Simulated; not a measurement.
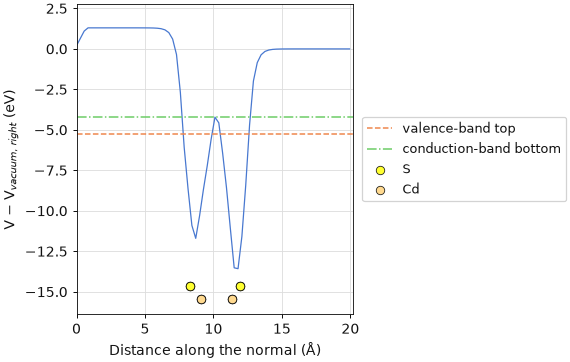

Plane-averaged electrostatic potential energy of an electron across the slab; circles at the bottom mark the heights of the atoms (positions after relaxation).

Structure: a (111) slab cut from CdS (F-43m), ended by Cd above and S below, 16 atoms in the cell.

Method: DFT PBE+D3(BJ), scalar-relativistic, plane waves, PAW, no spin polarisation, 2×2×1 k mesh, Gaussian smearing of 0.05 eV.

What are the ionisation potential and the electron affinity of the slab?

Answer. From the vacuum level at the right face the ionisation potential is 5.26 eV and the electron affinity 4.21 eV; at the left face they are 6.56 and 5.51 eV. The slab's gap, their difference before rounding, is 1.05 eV.

Do the two faces differ, and what does that say about the slab's dipole?

Answer. The vacuum level is 1.30 eV higher at the left than at the right, so the slab carries a dipole along its normal; the ramp in the vacuum, at or near the edge of the plot, is the dipole correction that keeps each side flat.

Run time: a run of the PBE+D3(BJ) relaxation behind this (16 atoms in its input) took 57 s (wall time) on 4 threads of Arm Neoverse V1, with a peak memory of 1.7 GiB. The host was shared, so the time is rough. The program was a development build.
